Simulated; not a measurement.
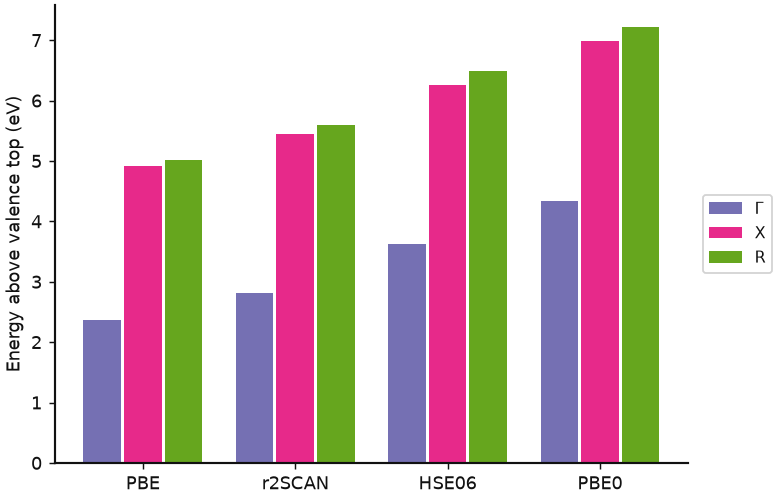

Lowest conduction level at each named k point, counted from the valence-band top at Γ, by several methods on one cell of AlGa3N4, space group P-43m, 8 atoms in the cell, relaxed with r2SCAN; cubic a = 4.465 Å. All runs are without spin-orbit coupling and carry no moments. The cell is at 6 GPa in PBE.

Does HSE06 shift these levels rigidly from PBE?

The shifts are +1.27 eV at Γ, +1.33 eV at X and +1.48 eV at R, and at points that aren't plotted +1.62 eV (M): over the named points that both runs hold, a spread of 0.35 eV on a mean of 1.43 eV, so one shift describes them only roughly.

How do the methods rank at Γ?

From low to high: PBE 2.36, r2SCAN 2.82, HSE06 3.63, PBE0 4.33 eV.

Do the methods agree on which of these conduction levels is lowest?

Yes: all put it at Γ.

```csv
method,program,Γ (eV),X (eV),R (eV)
PBE,unnamed code,2.36,4.92,5.01
r2SCAN,unnamed code,2.82,5.45,5.59
HSE06,unnamed code,3.63,6.25,6.49
PBE0,unnamed code,4.33,6.99,7.22
```

Settings. PBE: built-in PAW set, 6×6×6 k mesh, 420 eV cutoff, Fermi-Dirac smearing of 0.02 eV. r2SCAN: built-in PAW set, 6×6×6 k mesh, 500 eV cutoff, fixed occupations. HSE06: built-in PAW set, 4×4×4 k mesh, 420 eV cutoff, fixed occupations. PBE0: built-in PAW set, 4×4×4 k mesh, 420 eV cutoff, fixed occupations.

The cell comes from a database of computed structures, and whether it is the stable form of this composition wasn't checked. r2SCAN, HSE06 and PBE0: the PAW data sets were made with another functional. LDA, GGA and most meta-GGA functionals understate gaps. HSE06 and PBE0: the k mesh is thin for exact exchange.

Wall times with 8 atoms in the input: PBE band structure, 7.4 s; r2SCAN single point, 10 s; HSE06 single point, 73 s; PBE0 single point, 73 s. They ran on 4 threads of Arm Neoverse N1. Launch command: `dft run input.yaml --threads 4 --pin off --max-ram 5529MiB --backend cpu --events-out ev --progress --plain --runs-dir out`. Each time covers all that its run computed. The hosts were shared with other jobs. The program was a development build.
